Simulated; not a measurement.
The input:

```
crystal:
  lattice:
    - [2.9970734819, 0.0, 0.0]
    - [0.0, 2.9970734819, 0.0]
    - [0.0, 0.0, 3.3819206219]
  atoms:
    - { symbol: Mn, position: [0.0, 0.0, 0.0], spin: 4.35 }
    - { symbol: Pd, position: [0.5, 0.5, 0.5], spin: 0.4 }
basis:
  ecutwfc: 420
kpoints:
  mp_grid: { grid: [20, 20, 16] }
  band_path:
    path:
      - [[0.0, 0.0, 0.0], [0.0, 0.5, 0.0], [0.5, 0.5, 0.0], [0.0, 0.0, 0.0], [0.0, 0.0, 0.5], [0.0, 0.5, 0.5], [0.5, 0.5, 0.5], [0.0, 0.0, 0.5]]
      - [[0.0, 0.5, 0.0], [0.0, 0.5, 0.5]]
      - [[0.5, 0.5, 0.0], [0.5, 0.5, 0.5]]
    npoints: 14
hamiltonian:
  xc: pbe
scf:
  occupations: { method: gaussian, width: 0.1 }
  n_extra_bands: 6
output:
  forces: true
  stress: true
  eigenvalues: true
  populations: true
  dos: { projected: true, de: 0.02, nscf_kmesh: { grid: [24, 24, 20] } }
  bader: true
  write_density: true
  write_potential: true
  elf: true
  volumetric_format: npy
magnetization:
  spin_polarized: true
checkpoint:
  read: start.run
  write: ck
  compress: false
  write_wavefunctions: false
  write_every: 100000
```

Command:
```bash
dft run input.yaml --threads 1 --pin off --max-ram 2560MiB --backend cpu --events-out ev --progress --plain --runs-dir out
```

What will the band structure and density of states look like? The path is Γ–X–M–Γ–Z–R–A–Z|X–R|M–A.

A metal: 2 spin-up and 3 spin-down bands cross the Fermi level along this path. At Γ the nearest levels lie 0.81 eV below and 0.83 eV above the Fermi level. The density of states at the Fermi level isn't well fixed here: it changes fast, and within 0.3 eV it runs from 0.68 to 1.6 per eV and cell. By projected weight, the states within 0.3 eV of the Fermi level are Mn 3d (60 %), Pd 4d (25 %) and Mn 4s (15 %); the projections cover about 75 % of the total there.

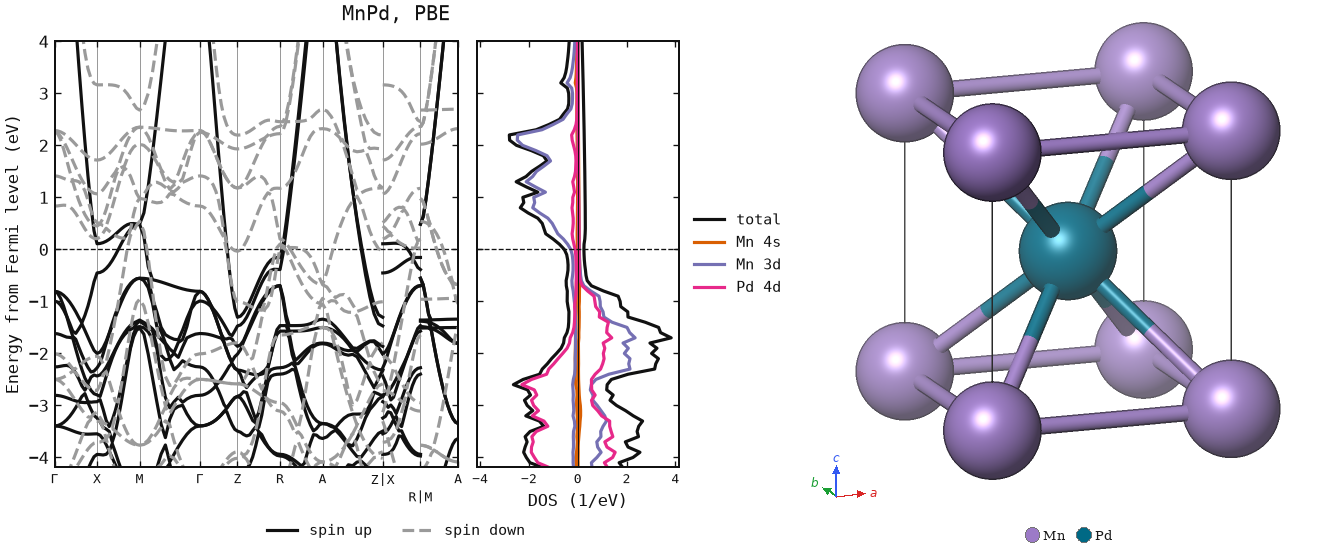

Band structure and density of states, beside the structure. Energies are counted from the Fermi level. The partial curves are projected on Löwdin-orthogonalised atomic shells. Spin-down states are drawn negative.

Run time: the run behind this (2 atoms in its input, 2 SCF iterations) took 77 s (wall time) on one thread of Arm Neoverse V2, with a peak memory of 0.82 GiB. The host was shared, so the time is rough. The program was a development build.
